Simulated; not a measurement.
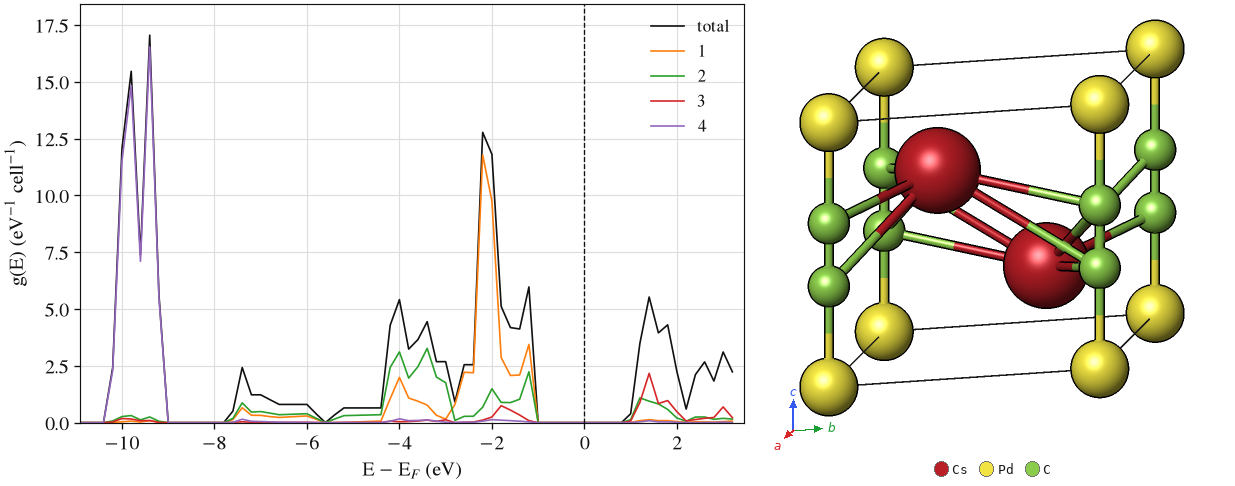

Density of states, beside the structure. Energies are counted from the Fermi level. The partial curves are projected on Löwdin-orthogonalised atomic shells; they sum to less than the total at higher energies, where shells without a projector contribute.

Structure: Cs$_{2}$PdC$_{2}$, space group P-3m1 (No. 164), 5 atoms in the cell.

Method: DFT, PBE, PAW with the program's default frozen-core files, scalar-relativistic, no spin polarisation, 6×6×5 k mesh, 420 eV cutoff, Fermi-Dirac smearing of 0.08 eV.

The numbered curves are projections. Which is which? The candidates: C 2p, Cs 5p, Cs 6s, Pd 4d.

Answer. 1 is Pd 4d; 2 is C 2p; 3 is Cs 6s; 4 is Cs 5p.

Is there a gap at the Fermi level, and how wide?

Answer. There is a gap; over the k points computed it is 1.77 eV.

The atoms aren't at rest in this cell (largest force 0.7 eV/Å), so the relaxed material can differ.

The run behind this (5 atoms in its input) took 31 s (wall time) on 2 threads of Arm Neoverse V1. Command: `dft run input.yaml --threads 2 --pin off --max-ram 6144MiB --backend cpu --events-out ev --progress --plain --runs-dir out`. The host was shared with other jobs. The program was a development build.
